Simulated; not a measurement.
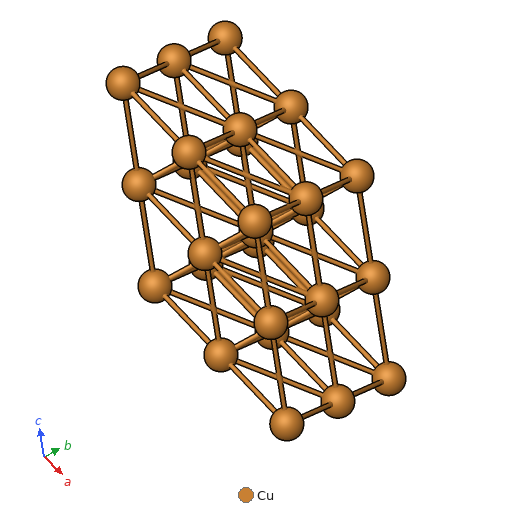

System: Cu, space group I4/mmm (No. 139). The picture shows the cell.

The given structure:
```xyz
8
Lattice="-2.8856 -2.8856 2.7522 2.8856 2.8856 2.7522 -2.8856 2.8856 -2.7522" Properties=species:S:1:pos:R:3 pbc="T T T"
Cu   -2.8856    0.0000    0.0000
Cu   -1.4428    1.4428   -1.3761
Cu   -1.4428   -1.4428    1.3761
Cu    0.0000    0.0000    0.0000
Cu   -1.4428    1.4428    1.3761
Cu    0.0000    2.8856    0.0000
Cu    0.0000    0.0000    2.7522
Cu    1.4428    1.4428    1.3761
```

Method: one atom of a crystal moved along a line, all else fixed, by plane-wave density functional theory with PAW datasets, free energies less that of the undisturbed cell; scalar-relativistic. Level: r2SCAN, no spin polarisation.

wave cutoff 500 eV; k mesh 12×12×12; occupations Gaussian; smearing width 0.15 eV; k shift (0, 0, 0) (mesh steps); start as given; moved atom 1; direction (0, 0, 1) (Cartesian unit vector).

The points at displacement −0.0667, 0.0333 and 0.1 follow from computed ones by symmetry.

Describe the result: the energy change against displacement. The displacement takes the values −0.1000, −0.0667, −0.0333, 0.0000, 0.0167, 0.0333, 0.0500, 0.0667, 0.0833, 0.1000 Å.

The energy rises on both sides of the starting structure, which is therefore the lowest of these points. The energy change is 0.0380 eV/cell at displacement −0.1000 Å and 0.0380 eV/cell at 0.1000 Å; the lowest computed point is at displacement 0.0000 Å (0.0000 eV/cell). The harmonic force constant k (E = k x²/2 near the start) is 7.57 eV/Å².

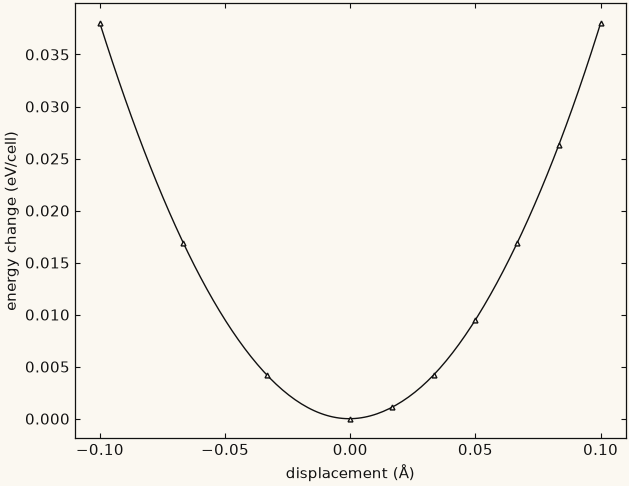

Caveats: reference crystal is not relaxed.

Run times: 7 of the runs behind this (r2SCAN single point; inputs of 8 atoms) took 68 s to 2.2 min of wall time each (median 1.7 min), on 2 threads of virtual AMD Turin (Zen 5). Launch command: `dft run input.yaml --threads 2 --pin off --max-ram 5120MiB --backend cpu --events-out ev --progress --plain --runs-dir out`. The hosts were shared, and the program was a development build.
